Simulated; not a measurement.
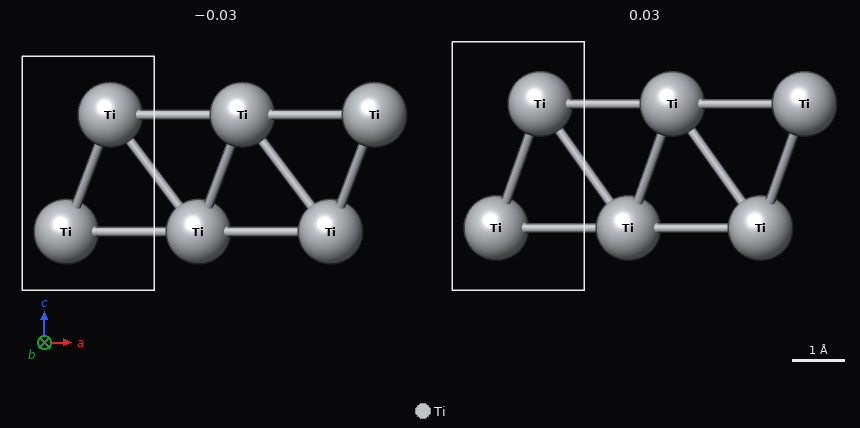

Crystalline Ti (set up in P6_3/mmc), under strain along c alone (the other axes held, atoms fixed by symmetry), with energies (extrapolated to zero smearing) counted from the relaxed crystal, which is the row at zero. The picture shows the first and the last member. The picture is a ball-and-stick view of the cell of the calculation, repeated 3 × 1 × 1 with one cell outlined, seen along the b axis.

Computed with an electronic-structure code: DFT r2SCAN, scalar-relativistic, plane waves, PAW. Set-up: plane-wave cutoff 500 eV; k-point mesh 24 × 24 × 12; occupations gaussian; smearing width 0.1 eV; no spin polarisation.

```
strain  energy (meV/atom)  a (Å)  c (Å)
 −0.03              10.03  2.936  4.497
 −0.02               4.34  2.936  4.543
 −0.01               1.07  2.936  4.590
   0.0               0.00  2.936  4.636
  0.01               0.99  2.936  4.683
  0.02                  ?      ?      ?
  0.03               9.16  2.936  4.775
```

### One row is withheld. What does the calculation give there?

A parabola through three neighbouring rows (0.0, 0.01, 0.03) gives, with Lagrange weights, (−0.3333)(0.00) + (1.0000)(0.99) + (0.3333)(9.16) = 4.04 meV/atom. The calculation gives 4.08 meV/atom (a = 2.936 Å, c = 4.729 Å). The estimate is 0.04 meV/atom too low. From the first member to the last: Ti–Ti 2.816 → 2.928 Å.

The whole series:

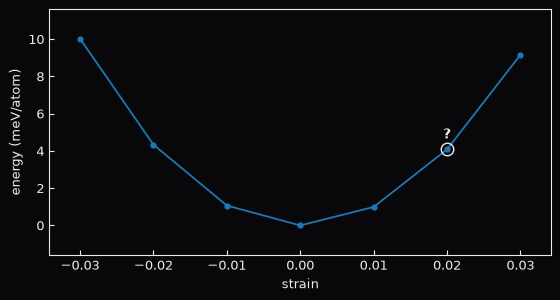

Whether another phase lies lower wasn't checked.

Timing: 7 of the runs behind this (r2SCAN single point; inputs of 2 atoms) took 37 to 59 s of wall time each (median 43 s), on one thread of Intel Xeon at 2.5 GHz (Skylake/Cascade Lake). Launch command: `dft run input.yaml --threads 1 --pin off --max-ram 2560MiB --backend cpu --events-out ev --progress --plain --runs-dir out`. The hosts were shared, so the times are rough. The program was a development build.
